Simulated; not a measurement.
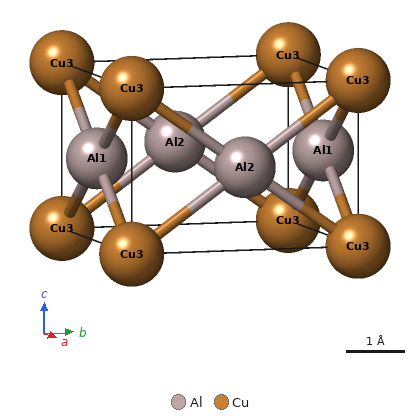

The structure as given in the input (ball-and-stick view of the cell of the calculation, seen slightly off an axis; atoms are numbered from 1 in the order of the input). An atom can appear more than once, as a periodic image.

## Al₂Cu: geometry relaxation (part 1 of 2)

The run: geometry relaxation of Al₂Cu (P4/mmm, 3 atoms in the cell). Method and program: DFT PBEsol, scalar-relativistic, plane waves, PAW, PAW set soft_1, no spin polarisation.

The structure derives from a Materials Project entry. Figures and captions count atoms from 1; the log counts them from 0 in places.

The program's output:
```
Warning: [file] the record states the generating functional pbe (its physics header spells it `PBE`), which answers neither for hamiltonian.xc's functional nor for the pbesol family's — results may be inconsistent (PPs are generated against a specific XC)
Warning: [file] the record states the generating functional pbe (its physics header spells it `PBE`), which answers neither for hamiltonian.xc's functional nor for the pbesol family's — results may be inconsistent (PPs are generated against a specific XC)
Engine: dft, aarch64-unknown-linux-gnu
Pseudopotentials: kind: paw
Pseudopotential: Al, paw, valence charge 3, recommended cutoff 420 eV (normal), [file]
Pseudopotential: Cu, paw, valence charge 19, recommended cutoff 420 eV (normal), [file]
Functional definition: PBEsol
  exchange = pbesol_x
  correlation = pbesol_c
Crystal: 3 atoms, lattice volume = 48.726 Å³
Basis set: ecut = 520 eV, 1339 PW (Γ), exchange–correlation on 64×64×48 points (8 copies of the dense FFT grid, shifted against one another)
Bands: 17, of which v1, the nominal top of the filled ones, is band 13 counted from 1 (12 counted from 0)
Symmetry: 16 space group operations
Space group: P4/mmm (ITA 123), of the structure as read, at distance tolerance 3.7e-5 Å
k-points: 168 of 1400
Non-local potential: Al, projectors of the file, l = 0: 2, l = 1: 2, l = 2: 1
Non-local potential: Cu, projectors of the file, l = 0: 3, l = 1: 2, l = 2: 3, l = 3: 1
PAW form: soft (Blöchl's): semilocal exchange-correlation on the pseudo side does not see the compensation charge
PAW frozen core: Al, regenerated for the run's functional, and the local potential with it (the file was generated under x = pbe(κ = 0.804, μ = 0.2195149727645171), c = pbe(β = 0.06672455060314922))
PAW frozen core: Cu, regenerated for the run's functional, and the local potential with it (the file was generated under x = pbe(κ = 0.804, μ = 0.2195149727645171), c = pbe(β = 0.06672455060314922))
PAW one-centre angular grid: Al, 110 points (default); XC on 64 Gauss nodes
PAW one-centre angular grid: Cu, 590 points (default); XC on 64 Gauss nodes
Initial density: superposition of atomic densities (chi_scale 0.1, normalization cell, long waves kept (reshape's long-wave potential 0.00 eV rms))
Initial wavefunctions: pseudopotential atomic-orbital guess
Functional: x = pbesol(κ = 0.804, μ = 0.12345679012345678), c = pbesol(β = 0.046)
SCF iter   1: F=—  HF=-7641.362175 eV  |F-HF|=—  |Δ(HF+E_count)|=         —  Δρ=3.12e-1  dr2=3.34e1  ethr=3.10e-3  ⟨swp⟩=5.1  Hψ=13716  notcnv=0
preconditioner: auto → Kerker (q_TF=auto, 2.441 Å⁻¹)  [metal: Δε(μ)=0.036 eV  Ē_g=6.823 eV  σ=0.100 eV  W_gap=0.20  n_scr=10 (ndim 8)  ℏωp=21.9 eV  f_vac=0.000  D(μ)=0.92/eV (n_scr^D=4)]
SCF iter   2: F=—  HF=-7638.651135 eV  |F-HF|=—  |Δ(HF+E_count)|=    2.71e0  Δρ=1.07e-1  dr2=4.68e0  ethr=3.10e-3  ⟨swp⟩=2.1  Hψ=7021  notcnv=0  defer=50
SCF iter   3: F=—  HF=-7638.099669 eV  |F-HF|=—  |Δ(HF+E_count)|=   5.51e-1  Δρ=4.79e-2  dr2=1.08e0  ethr=3.10e-3  ⟨swp⟩=2.0  Hψ=4863  notcnv=0  defer=58
SCF iter   4: F=—  HF=-7637.968240 eV  |F-HF|=—  |Δ(HF+E_count)|=   1.31e-1  Δρ=1.21e-2  dr2=1.08e-1  ethr=3.10e-3  ⟨swp⟩=2.4  Hψ=4076  notcnv=0  defer=58
SCF iter   5: F=—  HF=-7637.955434 eV  |F-HF|=—  |Δ(HF+E_count)|=   1.28e-2  Δρ=1.08e-3  dr2=3.94e-4  ethr=4.32e-4  ⟨swp⟩=2.5  Hψ=5781  notcnv=0  defer=58
SCF iter   6: F=—  HF=-7637.956056 eV  |F-HF|=—  |Δ(HF+E_count)|=   6.22e-4  Δρ=3.96e-4  dr2=1.56e-4  ethr=1.58e-6  ⟨swp⟩=2.0  Hψ=4906  notcnv=0  defer=58
SCF iter   7: F=—  HF=-7637.956011 eV  |F-HF|=—  |Δ(HF+E_count)|=   4.55e-5  Δρ=1.00e-4  dr2=8.78e-6  ethr=6.23e-7  ⟨swp⟩=2.0  Hψ=4171  notcnv=0  defer=58
SCF iter   8: F=—  HF=-7637.955998 eV  |F-HF|=—  |Δ(HF+E_count)|=   1.22e-5  Δρ=3.91e-5  dr2=1.08e-6  ethr=3.51e-8  ⟨swp⟩=2.2  Hψ=4256  notcnv=0  defer=58
SCF iter   9: F=-7637.955998 eV  HF=-7637.955998 eV  |F-HF|=2.43e-8  |Δ(HF+E_count)|=   6.02e-8  Δρ=9.15e-6  dr2=6.93e-8  ethr=4.00e-10  ⟨swp⟩=8.1  Hψ=17914  notcnv=0
SCF 1 converged in 9 iterations: F = -7637.955998 eV  dr2 = 6.93e-8
  greatest PAW one-centre occupation: 1.000 electrons in one spin orbital (limit 2), on the Cu atom at site 2 (counted from 0), in its partial waves of l = 0
relax step   1: F+E_penalty+E_count = -7637.95599820 eV  Δ(F+E_penalty+E_count) = +0.000e0 eV  max|allowed force component| = 3.410e-31 eV/Å  Δτ_max = 0.0000 Å  P = -2.406 GPa  Ω = 48.726 Å³  (9 SCF iters, dr2 threshold 1.00e-7 eV, accepted)
Crystal: 3 atoms, lattice volume = 47.865 Å³
Basis set: ecut = 520 eV, 1275 PW (Γ), exchange–correlation on 64×64×48 points (8 copies of the dense FFT grid, shifted against one another)
Initial density: handed on by an earlier stage of this run
Initial wavefunctions: those handed on with the density
iter 1 solved again at ethr=6.07e-5 eV; its pass at ethr=3.10e-3 eV (dr2=1.52e-2 eV) is discarded
SCF iter   1: F=—  HF=-7637.968054 eV  |F-HF|=—  |Δ(HF+E_count)|=         —  Δρ=6.57e-3  dr2=1.49e-2  ethr=6.07e-5  ⟨swp⟩=1.0  Hψ=15777  notcnv=0
preconditioner: auto → Kerker (q_TF=auto, 2.448 Å⁻¹)  [metal: Δε(μ)=0.027 eV  Ē_g=8.162 eV  σ=0.100 eV  W_gap=0.15  n_scr=10 (ndim 8)  ℏωp=22.1 eV  f_vac=0.000  D(μ)=0.92/eV (n_scr^D=4)]
SCF iter   2: F=—  HF=-7637.967877 eV  |F-HF|=—  |Δ(HF+E_count)|=   1.77e-4  Δρ=5.66e-3  dr2=7.76e-3  ethr=5.97e-5  ⟨swp⟩=2.2  Hψ=4455  notcnv=0
SCF iter   3: F=—  HF=-7637.965689 eV  |F-HF|=—  |Δ(HF+E_count)|=   2.19e-3  Δρ=1.09e-3  dr2=6.00e-4  ethr=3.10e-5  ⟨swp⟩=2.1  Hψ=4105  notcnv=0
SCF iter   4: F=—  HF=-7637.965567 eV  |F-HF|=—  |Δ(HF+E_count)|=   1.22e-4  Δρ=4.58e-4  dr2=5.32e-5  ethr=2.40e-6  ⟨swp⟩=2.2  Hψ=4677  notcnv=0
SCF iter   5: F=—  HF=-7637.965602 eV  |F-HF|=—  |Δ(HF+E_count)|=   3.50e-5  Δρ=1.35e-4  dr2=7.27e-6  ethr=2.13e-7  ⟨swp⟩=2.0  Hψ=4227  notcnv=0
SCF iter   6: F=—  HF=-7637.965600 eV  |F-HF|=—  |Δ(HF+E_count)|=   2.05e-6  Δρ=3.14e-5  dr2=6.87e-7  ethr=2.91e-8  ⟨swp⟩=2.6  Hψ=4183  notcnv=0
SCF iter   7: F=-7637.965600 eV  HF=-7637.965600 eV  |F-HF|=3.61e-8  |Δ(HF+E_count)|=   1.22e-7  Δρ=1.51e-5  dr2=9.03e-8  ethr=1.20e-9  ⟨swp⟩=8.5  Hψ=17083  notcnv=0
SCF 2 converged in 7 iterations: F = -7637.965600 eV  dr2 = 9.03e-8
  Residual-converged pass: ⟨swp⟩=1.0  Hψ=3528  notcnv=0  max |occ|·‖R‖ = 7.0e-9 eV (tolerance 1.0e-8 eV)  dr2=9.03e-8  dr2_onsite=5.88e-8  max |Δocc| = 1.5e-10
relax step   2: F+E_penalty+E_count = -7637.96559970 eV  Δ(F+E_penalty+E_count) = -9.602e-3 eV  max|allowed force component| = 1.052e-30 eV/Å  Δτ_max = 0.0000 Å  P = -0.765 GPa  Ω = 47.865 Å³  energy of the carried Pulay correction = +3.004e-5 eV  (7 SCF iters, dr2 threshold 3.00e-7 eV, accepted)
Crystal: 3 atoms, lattice volume = 47.472 Å³
Basis set: ecut = 520 eV, 1251 PW (Γ), exchange–correlation on 64×64×48 points (8 copies of the dense FFT grid, shifted against one another)
iter 1 solved again at ethr=1.27e-5 eV; its pass at ethr=3.10e-3 eV (dr2=3.17e-3 eV) is discarded
SCF iter   1: F=—  HF=-7637.967159 eV  |F-HF|=—  |Δ(HF+E_count)|=         —  Δρ=3.01e-3  dr2=3.14e-3  ethr=1.27e-5  ⟨swp⟩=1.0  Hψ=13350  notcnv=0
preconditioner: auto → Kerker (q_TF=auto, 2.452 Å⁻¹)  [metal: Δε(μ)=0.027 eV  Ē_g=8.244 eV  σ=0.100 eV  W_gap=0.15  n_scr=10 (ndim 8)  ℏωp=22.2 eV  f_vac=0.000  D(μ)=0.92/eV (n_scr^D=4)]
SCF iter   2: F=—  HF=-7637.967110 eV  |F-HF|=—  |Δ(HF+E_count)|=   4.89e-5  Δρ=2.58e-3  dr2=1.59e-3  ethr=1.25e-5  ⟨swp⟩=2.2  Hψ=4381  notcnv=0
SCF iter   3: F=—  HF=-7637.966655 eV  |F-HF|=—  |Δ(HF+E_count)|=   4.55e-4  Δρ=5.16e-4  dr2=1.34e-4  ethr=6.38e-6  ⟨swp⟩=2.1  Hψ=4156  notcnv=0
SCF iter   4: F=—  HF=-7637.966620 eV  |F-HF|=—  |Δ(HF+E_count)|=   3.46e-5  Δρ=2.21e-4  dr2=1.28e-5  ethr=5.35e-7  ⟨swp⟩=2.3  Hψ=3793  notcnv=0
SCF iter   5: F=—  HF=-7637.966630 eV  |F-HF|=—  |Δ(HF+E_count)|=   9.74e-6  Δρ=3.93e-5  dr2=1.14e-6  ethr=5.12e-8  ⟨swp⟩=2.0  Hψ=4242  notcnv=0
SCF iter   6: F=—  HF=-7637.966630 eV  |F-HF|=—  |Δ(HF+E_count)|=   4.21e-7  Δρ=1.61e-5  dr2=2.18e-7  ethr=1.20e-9  ⟨swp⟩=8.6  Hψ=19063  notcnv=0
SCF iter   7: F=-7637.966630 eV  HF=-7637.966630 eV  |F-HF|=8.94e-9  |Δ(HF+E_count)|=   4.94e-8  Δρ=5.47e-6  dr2=1.69e-8  ethr=8.71e-10  ⟨swp⟩=7.8  Hψ=16775  notcnv=0
SCF 3 converged in 7 iterations: F = -7637.966630 eV  dr2 = 1.69e-8
  Residual-converged pass: ⟨swp⟩=1.0  Hψ=3531  notcnv=0  max |occ|·‖R‖ = 7.1e-9 eV (tolerance 1.0e-8 eV)  dr2=1.69e-8  dr2_onsite=2.15e-9  max |Δocc| = 1.1e-10
relax step   3: F+E_penalty+E_count = -7637.96662969 eV  Δ(F+E_penalty+E_count) = -1.030e-3 eV  max|allowed force component| = 2.958e-31 eV/Å  Δτ_max = 0.0000 Å  P = +0.047 GPa  Ω = 47.472 Å³  energy of the carried Pulay correction = +4.393e-5 eV  (7 SCF iters, dr2 threshold 3.00e-7 eV, accepted)
Initial wavefunctions: pseudopotential atomic-orbital guess (no wavefunctions were taken with the density)
iter 1 solved again at ethr=6.77e-8 eV; its pass at ethr=3.10e-3 eV (dr2=1.69e-5 eV) is discarded
SCF iter   1: F=—  HF=-7637.966598 eV  |F-HF|=—  |Δ(HF+E_count)|=         —  Δρ=8.13e-6  dr2=1.48e-8  ethr=6.77e-8  ⟨swp⟩=3.0  Hψ=21801  notcnv=0
preconditioner: auto → Kerker (q_TF=auto, 2.452 Å⁻¹)  [metal: Δε(μ)=0.028 eV  Ē_g=8.266 eV  σ=0.100 eV  W_gap=0.15  n_scr=10 (ndim 8)  ℏωp=22.2 eV  f_vac=0.000  D(μ)=0.91/eV (n_scr^D=4)]
SCF iter   2: F=—  HF=-7637.966589 eV  |F-HF|=—  |Δ(HF+E_count)|=   9.35e-6  Δρ=1.85e-5  dr2=8.13e-8  ethr=5.92e-11  ⟨swp⟩=2.1  Hψ=4984  notcnv=0
SCF iter   3: F=—  HF=-7637.966589 eV  |F-HF|=—  |Δ(HF+E_count)|=   2.19e-9  Δρ=8.82e-6  dr2=2.72e-8  ethr=5.92e-11  ⟨swp⟩=2.0  Hψ=4966  notcnv=0
SCF iter   4: F=—  HF=-7637.966589 eV  |F-HF|=—  |Δ(HF+E_count)|=   1.10e-8  Δρ=1.54e-6  dr2=7.61e-10  ethr=5.92e-11  ⟨swp⟩=2.0  Hψ=4761  notcnv=0
SCF iter   5: F=—  HF=-7637.966589 eV  |F-HF|=—  |Δ(HF+E_count)|=  7.08e-10  Δρ=7.32e-7  dr2=4.48e-10  ethr=3.05e-12  ⟨swp⟩=2.0  Hψ=3979  notcnv=0
SCF iter   6: F=—  HF=-7637.966589 eV  |F-HF|=—  |Δ(HF+E_count)|=  6.09e-11  Δρ=1.97e-7  dr2=1.57e-11  ethr=1.00e-12  ⟨swp⟩=4.3  Hψ=12574  notcnv=0
SCF iter   7: F=-7637.966589 eV  HF=-7637.966589 eV  |F-HF|=4.55e-12  |Δ(HF+E_count)|=  8.19e-12  Δρ=1.12e-7  dr2=3.56e-12  ethr=1.00e-12  ⟨swp⟩=5.0  Hψ=11070  notcnv=0
SCF 4 converged in 7 iterations: F = -7637.966589 eV  dr2 = 3.56e-12
relax step   4: F+E_penalty+E_count = -7637.96658861 eV  Δ(F+E_penalty+E_count) = +4.108e-5 eV  max|allowed force component| = 5.259e-31 eV/Å  Δτ_max = 0.0000 Å  P = +0.046 GPa  Ω = 47.472 Å³  stress off target by 4.75e-2 GPa  SCF on the basis re-selected at this cell (its energy is not comparable with the rows above)  (7 SCF iters)
```

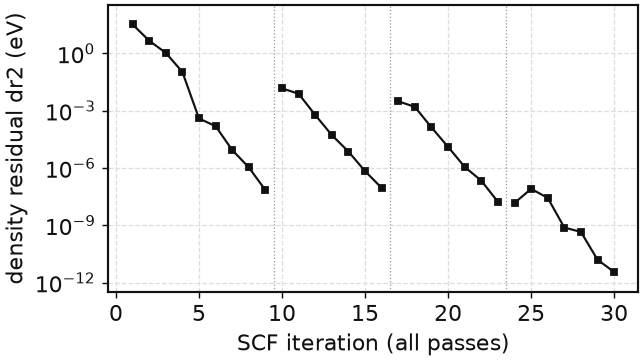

Convergence of the self-consistent field: density residual dr2 against the SCF iteration. The dotted lines part the SCF passes of the relaxation: geometry steps, rejected trials and re-solves on a re-selected basis. The passes take 9, 7, 7 and 7 iterations.

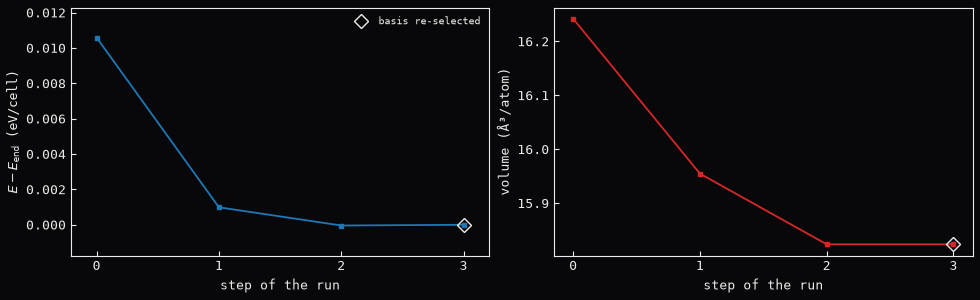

Progress of the relaxation, step by step (the first geometry is step 0 here and step 1 in the log).

The PBEsol cell relaxation behind this (3 atoms in its input) took 49 s of wall time on 2 threads of Arm Neoverse N1, with a peak memory of 0.46 GiB. Launch command: `dft run input.yaml --threads 2 --pin off --max-ram 4096MiB --backend cpu --events-out ev --progress --plain --runs-dir out`. The host was shared, so the time is rough. The program was a development build.
